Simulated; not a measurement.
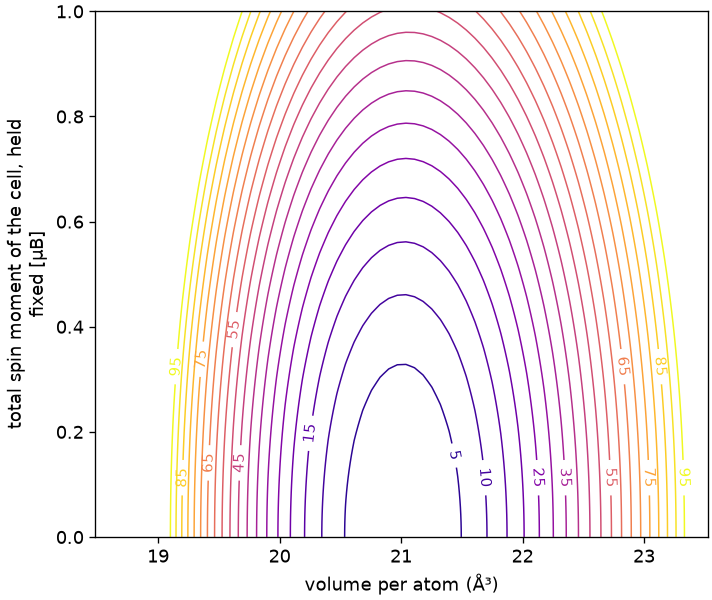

Energy landscape of TePt (P6_3/mmc, No. 194; 4 atoms in the cell). The energy is mapped over volume and a fixed ferromagnetic moment. Coordinates scanned: (1) volume per atom; (2) total spin moment of the cell, held fixed. Nothing is relaxed (shape and fractional coordinates fixed). Grid: 7 × 9 points. Points are written as (first, second). Energies are in meV/atom, from the lowest grid point. The moment is held fixed and parallel; antiferromagnetic orders weren't tried. Level of theory: DFT LDA, scalar-relativistic, plane waves, PAW. Settings: cutoff 420 eV, k-mesh 12×12×8 in the order of the run's cell vectors, gaussian smearing 0.15 eV.

Drawn: contour lines labelled in meV/atom (none above 95). Between grid points the surface is interpolated. 

What does the map say about the system?

Answer. The lowest grid point is at (21.00 Å³, 0.000 μB). It lies on the edge of the map, which is a mirror line here (the non-magnetic state). The highest grid point, (18.48 Å³, 1.000 μB), lies 234 meV/atom above the lowest.

The whole map (63 points run) took 23 min on 4 threads of Arm Neoverse N1, with other jobs on the host.

PAW datasets: the set soft_1.
